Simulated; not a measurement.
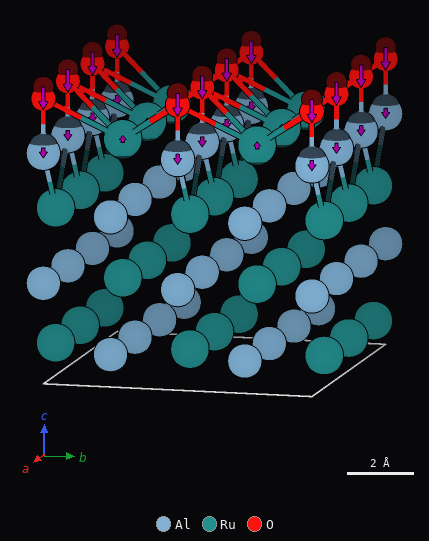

This is a constrained relaxation of a slab of composition Al₄Ru₄O (cut from the Pm-3m phase). The starting structure is drawn faded, the final one solid; purple arrows show the displacements, magnified 2 times.

The picture is a ball-and-stick view of the 3 × 2 repeat of the cell, outlined in the plane, without the vacuum, seen slightly off an axis.

Case: O put at a top Al site. The slab is the (1 1 0) face of AlRu with O on it. 4 atoms are held fixed.

All numbers below come from DFT PBEsol, scalar-relativistic, plane waves, PAW. Set-up: plane-wave cutoff 420 eV; k-point mesh 10 × 7 × 1; occupations gaussian; smearing width 0.1 eV; no spin polarisation; dipole correction; atoms relaxed in a fixed cell; force threshold 0.03 eV/Å; at most 70 steps.

Atoms of which element are displaced furthest, and by how much?

Answer. Oxygen: up to 0.37 Å, against 0.17 Å for aluminium.

What did the optimiser do to the structure, and how much energy did it gain?

Answer. The largest move is that of the O atom, 0.37 Å along the normal (−c). By element the largest moves are O 0.37 Å, Al 0.17 Å, Ru 0.12 Å. The cell doesn't change. Some distances before and after: O–Ru 3.201 → 2.937 Å, Al–O 1.880 → 1.683 Å, Al–Ru 2.578 → 2.455 Å, Al–Ru 2.560 → 2.613 Å. Among the angles between lasting bonds that change: Al–Ru–Al 70.5° → 74.6°, Ru–Al–Ru 70.5° → 74.6°, Ru–Al–O 144.7° → 142.7°. After 4 accepted moves (5 points after the start) the energy has fallen by 0.606 eV per cell of the calculation. The largest force component goes from 3.5 to 0.021 eV/Å. 1 step only repeated the SCF at the same geometry.

Limits of the set-up: the periodic images lie only 3.0 Å apart, so the values are limited by the cell's size.

Timing: the PBEsol relaxation behind this (9 atoms in its input) took 2.7 min on 2 threads of Intel Xeon Platinum 8259CL (Skylake/Cascade Lake), with a peak memory of 0.76 GiB. Launch command: `dft run input.yaml --threads 2 --pin off --max-ram 5120MiB --backend cpu --events-out ev --progress --plain --runs-dir out`. The host was shared, so the time is rough. The program was a development build.
